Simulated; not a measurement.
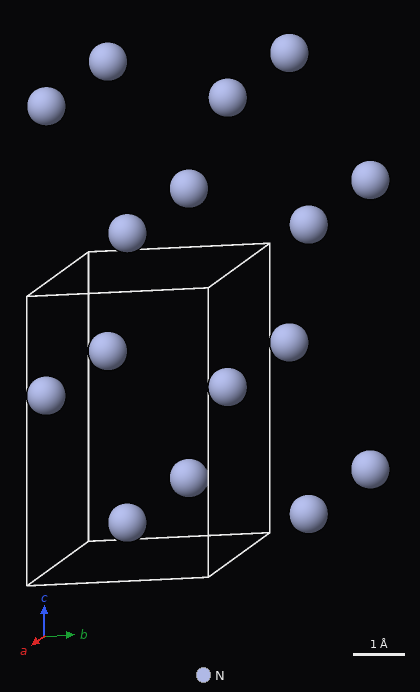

This is a symmetric starting cell of N. The picture is a ball-and-stick view of the cell of the calculation, repeated 2 × 2 × 2 with one cell outlined, seen slightly off an axis.

The calculation used DFT PBE, scalar-relativistic, plane waves, PAW. Set-up: plane-wave cutoff 420 eV; k-point mesh 15 × 15 × 8; occupations gaussian; smearing width 0.1 eV; no spin polarisation.

The variant: The cell is strained by −4.6 % along c and +1.4 % across it (volume −2.0 %), the atoms keeping their fractional coordinates. No relaxation follows. The starting cell wasn't computed here and needn't be at equilibrium, so the pressure needn't be due to the change alone.

Question: What is the effect?

Answer: The pressure is −7.5 GPa (not all of it need come from the change, since the unchanged cell can be under pressure at this level too). The principal stresses (compression positive) are −8.6 GPa along c and −6.9 GPa across it. All forces vanish by symmetry. The space group stays P6_3/mmc (No. 194).

Drawn alike, the variant:

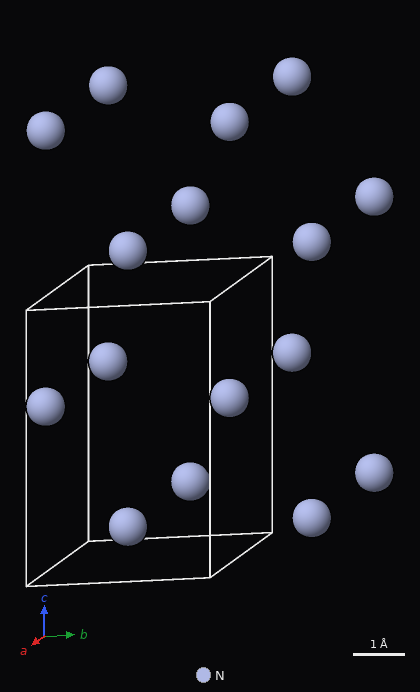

Timing: the PBE single point behind this (2 atoms in its input) took 7.9 s on one thread (processor not recorded). The program was a development build.
